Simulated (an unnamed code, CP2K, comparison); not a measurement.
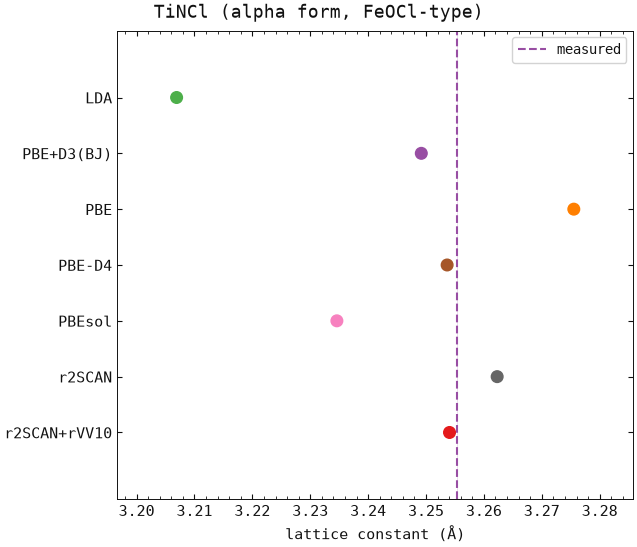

**Figure.** Lattice constant a (Pmmn, standard setting) by several levels of theory beside the measured value for TiNCl (alpha form, FeOCl-type), space group Pmmn (No. 59).

The measurement: diffraction, Rietveld refinement; pristine microcrystals.

Settings: LDA: 420 eV, k mesh 8×8×4, own relaxed cell; PBE+D3(BJ): 420 eV, k mesh 8×8×4, own relaxed cell; PBE: 420 eV, k mesh 8×8×4, own relaxed cell; PBE-D4: 420 eV, k mesh 8×6×4, own relaxed cell; PBEsol: 420 eV, k mesh 8×8×4, own relaxed cell; r2SCAN: 500 eV, k mesh 8×8×4, own relaxed cell; r2SCAN+rVV10: 500 eV, k mesh 8×6×4, own relaxed cell.

The measured value is 3.2554 ± 0.0001 Å. Nearest: r2SCAN+rVV10. From nearest to farthest: r2SCAN+rVV10 3.254 (under 0.05 % off); PBE-D4 3.254 (−0.1 %); PBE+D3(BJ) 3.249 (−0.2 %); r2SCAN 3.262 (+0.2 %); PBE 3.276 (+0.6 %); PBEsol 3.235 (−0.6 %); LDA 3.207 (−1.5 %) (values in Å). The measurement lies within the span of the levels: LDA falls short and PBE overshoots, the usual pattern of over- and underbinding.

Computed with the unnamed code: density functional and related methods for the ideal system with static nuclei, beside a published experiment.

Keep in mind: about the measurement and the calculation: same quantity; the paper's b is a in the standard Pmmn setting, matched by the shorter in-plane axis; runs made as convergence tests (coarser mesh, lower cutoff, thinner slab) are left out here.

Notes kept with the whole set of runs made for this paper; some concern runs or levels that aren't shown here:
- Warning in the output of PBE+D3(BJ), cutoff lowered to 240 eV probe on 6×4×4, PBE+D3(BJ), cutoff lowered to 240 eV prerelax on 6×6×4, PBE+D3(BJ), cutoff lowered to 240 eV relax on 12×10×6, PBE+D3(BJ), cutoff lowered to 240 eV tight on 12×10×6: Warning: basis.ecutwfc = 240 eV is below the records' recommended 420 eV, and the density's cutoff is lower with it unless basis.ecutrho_ratio is high enough to keep the records' density cutoff: compare with a run at a higher cutoff
- Levels with a program named in square brackets are cheap methods (force fields, semi-empirical and tight-binding models, small bases), run as shipped; force fields were fitted by their makers to measured properties of such substances, so their agreement is no prediction.
- The dielectric-dependent PBE0 run 'scf' ended as timeout.
- The r2SCAN run 'dielectric' ended as timeout.
- Functionals with unscreened exact exchange ran on a coarse mesh, on which their gaps converge slowly.
- The levels marked 'coarse k mesh' or 'cutoff lowered' are unconverged on purpose, to show what the saving costs.
- The runs used are flagged as follows: the cutoff lies below the one recommended for the datasets (PBE+D3(BJ), cutoff lowered to 240 eV probe on 6×4×4, PBE+D3(BJ), cutoff lowered to 240 eV prerelax on 6×6×4, PBE+D3(BJ), cutoff lowered to 240 eV relax on 12×10×6, PBE+D3(BJ), cutoff lowered to 240 eV tight on 12×10×6).

Run times: 26 of the runs behind this (inputs of 6 atoms) took 1.7 s to 16 min of wall time each (median 13 s), on 1 to 4 threads of various AMD EPYC, Arm Neoverse and Intel Xeon processors. Among them: PBE+D3(BJ) single point in the unnamed code (3 runs), 1.7 to 7.8 s each on 1 to 4 threads; PBE-D4 relaxation in the unnamed code, 21 s on 4 threads; PBE+D3(BJ) cell relaxation in the unnamed code (7 runs), 7.9 s to 16 min each on 1 to 4 threads; LDA cell relaxation in the unnamed code, 2.6 min on 2 threads; r2SCAN cell relaxation in the unnamed code, 2.9 min on 2 threads; PBE cell relaxation in the unnamed code, 5.1 min on 2 threads. The times give a sense of scale, and aren't a controlled comparison. The hosts were shared with other jobs. The unnamed code was a development build.
